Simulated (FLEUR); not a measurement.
## Pt: 5 runs along one coordinate

System: Pt (Fm-3m, 1 atom in the cell).
Method: Kohn-Sham DFT of a periodic cell, WC, all-electron, no spin polarisation (FLEUR MaX-R8.1 (later development tree)).

The 5 runs differ only in the geometry, by an even scaling of the cell at fixed fractional positions. The structure derives from an entry of the Crystallography Open Database.

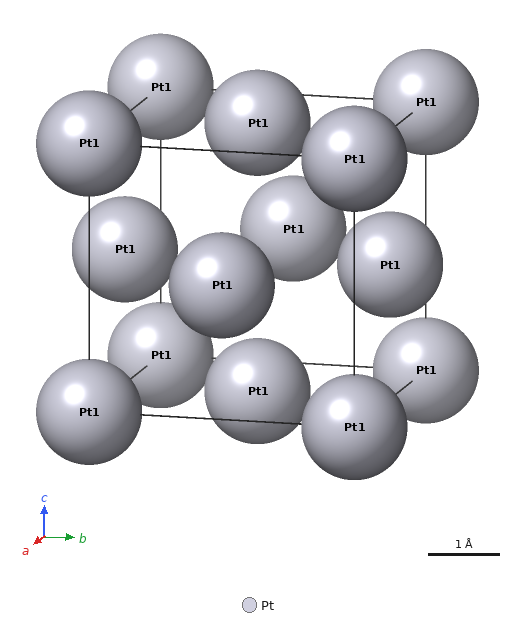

Figure 1. The structure of run 3 (spheres-only view of the cell 4 times as large as that of the calculation, set on its symmetry axes, seen slightly off an axis; atoms are numbered from 1 in the order of the input).

**Input of run 3**
```
<?xml version="1.0" encoding="UTF-8" standalone="no"?>
<fleurInput fleurInputVersion="0.39">
   <comment>
      Pt                                                                                                  
   </comment>
   <calculationSetup>
      <cutoffs Kmax="4.12" Gmax="12.8" GmaxXC="12.8" numbands="0"/>
      <scfLoop itmax="60" minDistance="0.00001" maxIterBroyd="15" imix="Anderson" alpha="0.05" precondParam="0.0" spinf="2.0" sdNocoIR="T"/>
      <coreElectrons ctail="T" frcor="F" kcrel="0" coretail_lmax="0"/>
      <xcFunctional name="wc" relativisticCorrections="F"/>
      <magnetism jspins="1"/>
      <soc l_soc="F" theta="0.0" phi="0.0" spav="F"/>
      <expertModes spex="0" secvar="F"/>
      <geometryOptimization l_f="F" forcealpha="1.0" forcemix="BFGS" epsdisp="0.00001" epsforce="0.00001"/>
      <ldaU l_linMix="F" mixParam="0.05" spinf="1.0"/>
   </calculationSetup>
   <cell>
      <bzIntegration valenceElectrons="18.0" mode="hist" fermiSmearingEnergy="0.00183747">
         <kPointListSelection listName="default-1"/>
         <!-- k-points included here -->
         <xi:include xmlns:xi="http://www.w3.org/2001/XInclude" href="kpts.xml"> </xi:include>
      </bzIntegration>
      <!-- symmetry operations included here -->
      <xi:include xmlns:xi="http://www.w3.org/2001/XInclude" href="sym.xml"> </xi:include>
      <bulkLattice scale="1.0000000000">
         <bravaisMatrix>
            <row-1>    0.0000000000000000     3.7055639577281401     3.7055639577281401</row-1>
            <row-2>    3.7055639577281401     0.0000000000000000     3.7055639577281401</row-2>
            <row-3>    3.7055639577281401     3.7055639577281401     0.0000000000000000</row-3>
         </bravaisMatrix>
      </bulkLattice>
   </cell>
   <atomSpecies>
      <species name="Platinum (Pt)" element="Pt" atomicNumber="78">
         <mtSphere radius="2.38" gridPoints="803" logIncrement="0.017"/>
         <atomicCutoffs lmax="10" lnonsphr="8"/>
         <electronConfig flipSpins="F">
            <coreConfig>(1s1/2) (2s1/2) (2p1/2) (2p3/2) (3s1/2) (3p1/2) (3p3/2) (4s1/2) (3d3/2) (3d5/2) (4p1/2) (4p3/2) (4d3/2) (4d5/2) (4f5/2) (4f7/2)</coreConfig>
            <valenceConfig>(5s1/2) (5p1/2) (5p3/2) (6s1/2) (5d3/2) (5d5/2)</valenceConfig>
            <stateOccupation state="(6s1/2)" spinUp="0.500000" spinDown="0.500000"/>
            <stateOccupation state="(5d3/2)" spinUp="1.800000" spinDown="1.800000"/>
            <stateOccupation state="(5d5/2)" spinUp="2.700000" spinDown="2.700000"/>
         </electronConfig>
         <energyParameters s="6" p="6" d="5" f="5"/>
         <lo type="SCLO" l="0" n="5" eDeriv="0"/>
         <lo type="SCLO" l="1" n="5" eDeriv="0"/>
         <lo type="SCLO" l="1" n="5" eDeriv="1"/>
         <lo type="SCLO" l="2" n="5" eDeriv="2"/>
         <lo type="SCLO" l="3" n="5" eDeriv="2"/>
      </species>
   </atomSpecies>
   <atomGroups>
      <atomGroup species="Platinum (Pt)">
         <relPos label="                   1">.0000000000 .0000000000 .0000000000</relPos>
         <force calculate="T" relaxXYZ="TTT"/>
      </atomGroup>
   </atomGroups>
   <output dos="F" band="F" slice="F">
      <checks vchk="F" cdinf="F"/>
      <bandDOS minEnergy="-.5*Htr" maxEnergy="0.5*Htr" sigma="0.015" storeEVData="T"/>
      <vacuumDOS vacdos="F" integ="F" star="F" nstars="0" locx1="0.0" locy1="0.0" locx2="0.0" locy2="0.0" nstm="0" tworkf="0.0"/>
      <unfoldingBand unfoldBand="F" supercellX="1" supercellY="1" supercellZ="1"/>
      <plotting iplot="0" polar="F">
         <plot TwoD="T" vec1="  1.0  0.0  0.0" vec2="  0.0  1.0  0.0" vec3="  0.0  0.0  1.0" zero="  0.0  0.0  0.0" file="plot"/>
      </plotting>
      <chargeDensitySlicing numkpt="0" minEigenval="0.0" maxEigenval="0.0" nnne="0" pallst="F"/>
      <specialOutput eonly="F"/>
      <moessbauerParams electricFieldGradient="T" isomerShift="T" coreHyperfine="T" valenceHyperfine="T"/>
      <magneticCircularDichroism mcd="F" energyLo="-10.0" energyUp="0.0"/>
   </output>
  <!-- We include the file relax.xml here to enable relaxations (see documentation) -->
  <xi:include xmlns:xi="http://www.w3.org/2001/XInclude" href="relax.xml"> <xi:fallback/> </xi:include>
</fleurInput>
```

Command:
```bash
inpgen -f crystal.txt -profile fastHighL; fleur_MPI
```

Lattice vectors (Å) and fractional positions of run 3:
```
   0.000000    1.960900    1.960900
   1.960900    0.000000    1.960900
   1.960900    1.960900    0.000000
Pt  0.000000  0.000000  0.000000
```

Run 2 has the same physical settings and fractional positions; its lattice vectors (Å) are:
```
   0.000000    1.934398    1.934398
   1.934398    0.000000    1.934398
   1.934398    1.934398    0.000000
```

**Results, with one run withheld**

| run | volume per atom (Å³) | free energy per atom, from the lowest run given (meV) |
| --- | --- | --- |
| 1 | 14.175 | 67.35 |
| 2 | 14.477 | ? |
| 3 | 15.080 | 0.00 |
| 4 | 15.683 | 12.98 |
| 5 | 15.985 | 32.85 |

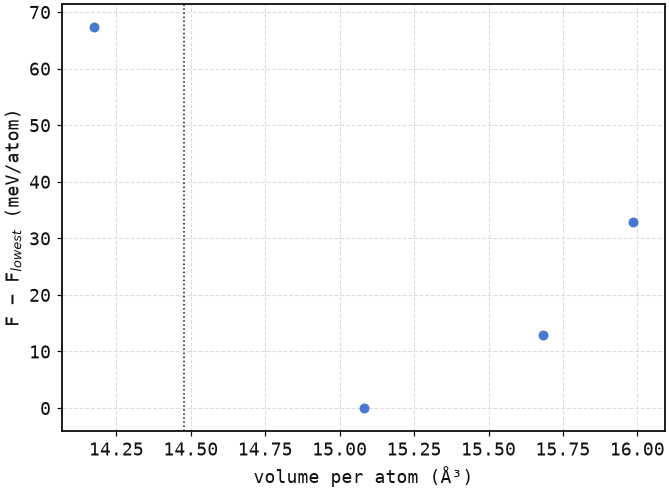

Figure 2. Free energy per atom of the runs given; the dotted line marks run 2.

Fit the runs given and predict run 2.

A quadratic polynomial in V^(−2/3) (the Birch–Murnaghan form), fitted to the 4 runs given, misses them by at most 0.30 meV per atom. With x = V^(−2/3) − 0.16294 Å⁻², it reads F = −0.59485 − 176.42 x + 1.1409e+06 x² (meV per atom). At run 2 it gives 31.85 meV per atom, and the run itself gives 31.26. The fit has its minimum at 15.193 Å³ per atom, where V d²F/dV² gives 284 GPa: the bulk modulus at this level, since symmetry fixes the shape and the positions. So low a polynomial doesn't follow these energies more closely.

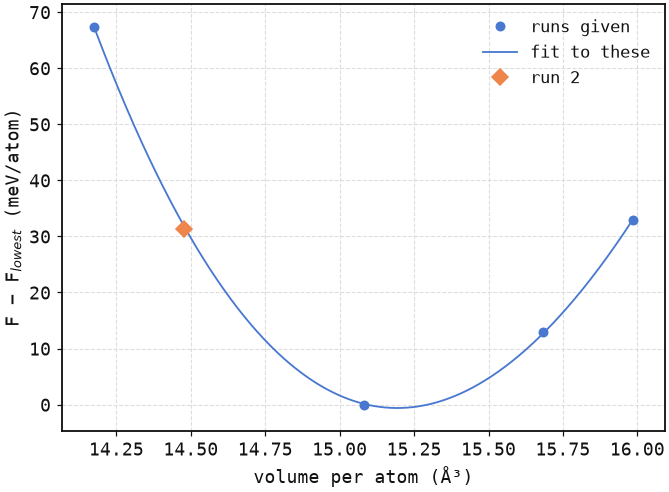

Figure 3. The fit and the withheld run.

**Output (run 2)**
```
Welcome to FLEUR        (www.flapw.de)
      MaX-Release 8.1          (www.max-centre.eu)

 ========== k-point set info ==========
 Selected k-point list: default-1
 k-point list type: mesh
 12 x 12 x 12
 Number of k points: 72

 ------------Calculation Setup---------------------------
 Number of MPI-tasks      :            1
 Number of PE/node        :            1
 Number of OMP-threads    :            1
 Most efficient MPI parallelization for:
           1           2           3           4           6           8           9          12          18          24          36          72
 Additional eigenvalue parallelization possible
 Number of basis functions:          160
 Approximate size of matrices (H+S) per k-point:         0.000 GB
 --------------------------------------------------------

 Iteration:     1   Distance:      18.09900047 me/bohr^3

 Iteration:     2   Distance:      16.31048277 me/bohr^3

 Iteration:     3   Distance:       7.00221826 me/bohr^3

 Iteration:     4   Distance:       3.18206316 me/bohr^3

 Iteration:     5   Distance:       3.32791273 me/bohr^3

 Iteration:     6   Distance:       0.18406838 me/bohr^3

 Iteration:     7   Distance:       0.21900414 me/bohr^3

 Iteration:     8   Distance:       0.03041816 me/bohr^3

 Iteration:     9   Distance:       0.01594097 me/bohr^3

 Iteration:    10   Distance:       0.00168538 me/bohr^3

 Iteration:    11   Distance:       0.00016937 me/bohr^3

 Iteration:    12   Distance:       0.00007357 me/bohr^3

 Iteration:    13   Distance:       0.00000204 me/bohr^3

 ********************************************************************
 Run finished successfully
 Stop message:
   all done
 ********************************************************************
```

Notes: Spin–orbit coupling is left out, which matters for Pt.

Timing: 5 timed runs behind this (WC equation of state) took 6.6 to 7.4 s of wall time each (median 7.2 s), on one thread of AMD EPYC 9R45 (Zen 5). The hosts were shared with other jobs.
